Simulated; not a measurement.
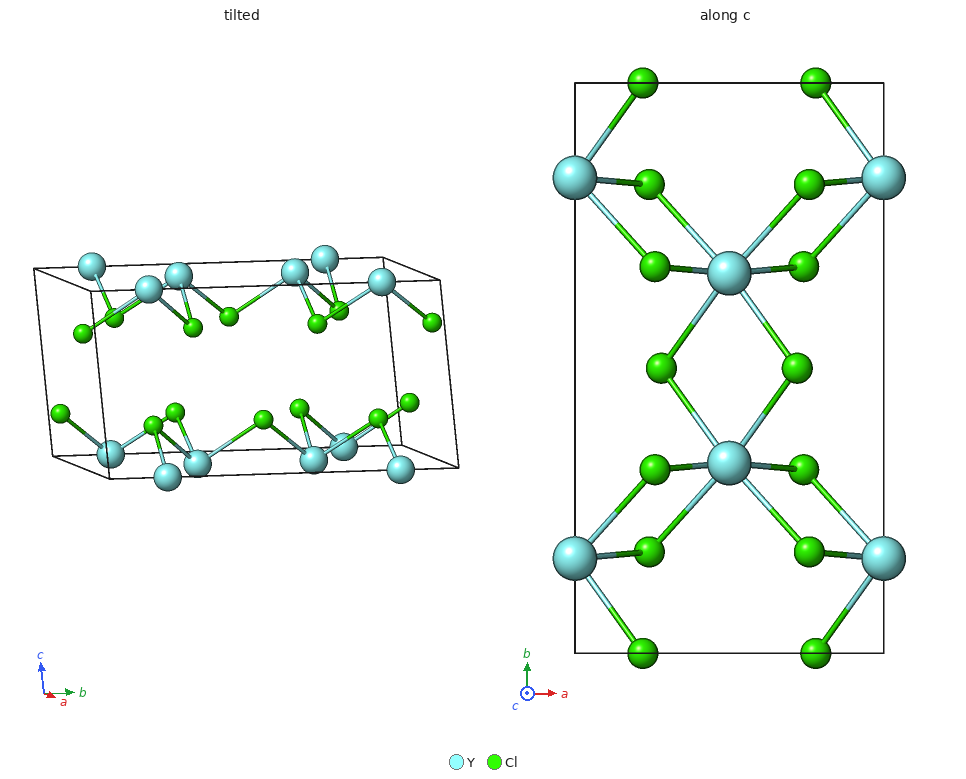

View slightly off an axis and along the c axis, drawn as a ball-and-stick model. The conventional unit cell is drawn as a box.

YCl3, space group C2/m (No. 12), a = 6.855 Å, b = 11.826 Å, c = 6.331 Å, α = 90.00°, β = 110.98°, γ = 90.00°. The structure was taken from a structure as deposited in the Crystallography Open Database. Earlier steps of the study may have refined or changed the cell and positions. It was run through an electronic-structure code as a DFT input.

This one geometry was computed with an electronic-structure code (DFT, plane waves, PAW) at five levels of theory: PBE0, PBE, HSE06, r2SCAN and PBE with spin-orbit coupling.

Question: How does the band gap change with the level of theory?

Answer: PBE with spin-orbit coupling: a gap of 4.51 eV, indirect; PBE: a gap of 4.52 eV, indirect; r2SCAN: a gap of 5.04 eV, indirect; HSE06: a gap of 5.91 eV, indirect; PBE0: a gap of 6.67 eV, indirect.

Question: Collect the results in a table.

Answer:
| level | cutoff (eV) | k-mesh of the run's cell | gap (eV) | pressure (GPa) |
| --- | --- | --- | --- | --- |
| PBE0 | 420 | 4×4×4 | 6.67 | 0.7 |
| PBE | 420 | 4×4×4 | 4.52 | 1.3 |
| HSE06 | 420 | 4×4×4 | 5.91 | 0.7 |
| r2SCAN | 500 | 4×4×4 | 5.04 | 0.6 |
| PBE with spin-orbit coupling | 420 | 4×4×4 | 4.51 | 1.3 |

Gaps are taken on the k-mesh, the band path or extra points of each run.

Timing: 5 timed runs behind this (inputs of 8 atoms) took 6.9 s to 2.5 min of wall time each (median 29 s), on 2 threads of AMD EPYC 7R13 (Zen 3), plus one NVIDIA H100 GPU for 3 of the runs. Of these: PBE band structure, 6.9 s on 2 threads; HSE06 single point, 2.5 min on one NVIDIA H100 GPU, with 2 threads. This isn't a like-for-like benchmark. The hosts were shared with other jobs. The program was a development build.
